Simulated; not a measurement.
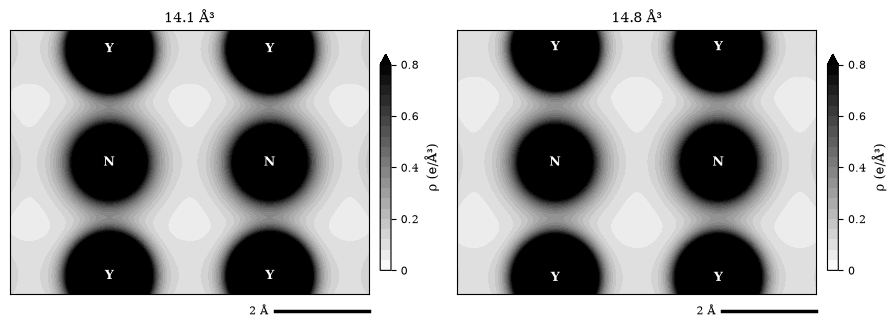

YN. The valence charge density (pseudo) of cells scaled evenly to different volumes (given per atom above each panel), on the (011̄) plane of each (indices in the axes of the cell below), at one length scale and on one colour scale.

These are results of DFT, PBE, PAW with the program's default frozen-core files, scalar-relativistic, not measurements.

The density is the valence pseudo-density of a PAW calculation; it isn't the true density close to the nuclei.

The largest cell:

```
Y N
1.0
     0.00000    2.45465    2.45465
     2.45465    0.00000    2.45465
     2.45465    2.45465    0.00000
Y N
1 1
Cartesian
  0.0000 0.0000 0.0000
  2.4546 2.4546 2.4546
```

| volume (Å³/atom) | Y–N contact in the plane (Å) | ρ at its midpoint (e/Å³) | pressure (GPa) | 
| --- | --- | --- | --- |
| 14.07 | 2.414 | 0.363 | 8.5 | 
| 14.50 | 2.438 | ? | ? | 
| 14.79 | 2.455 | 0.335 | −0.3 | 

What values belong in the row with question marks?

Over the known rows ln ρ falls by 1.96 per Å of Y–N distance (the line through the two), which gives 0.346 e/Å³ at 2.438 Å; the calculation gives 0.346 e/Å³. For the pressure, a straight line in volume between the neighbouring rows gives 3.2 GPa; the calculation gives 3.0.

Run times: 3 timed runs behind this (inputs of 2 atoms) took 2.7 to 11 s of wall time each, on one thread of Arm Neoverse V1. Launch command: `dft run input.yaml --threads 1 --pin off --max-ram 3072MiB --backend cpu --events-out ev --progress --plain --runs-dir out`. The hosts were shared with other jobs. The program was a development build.
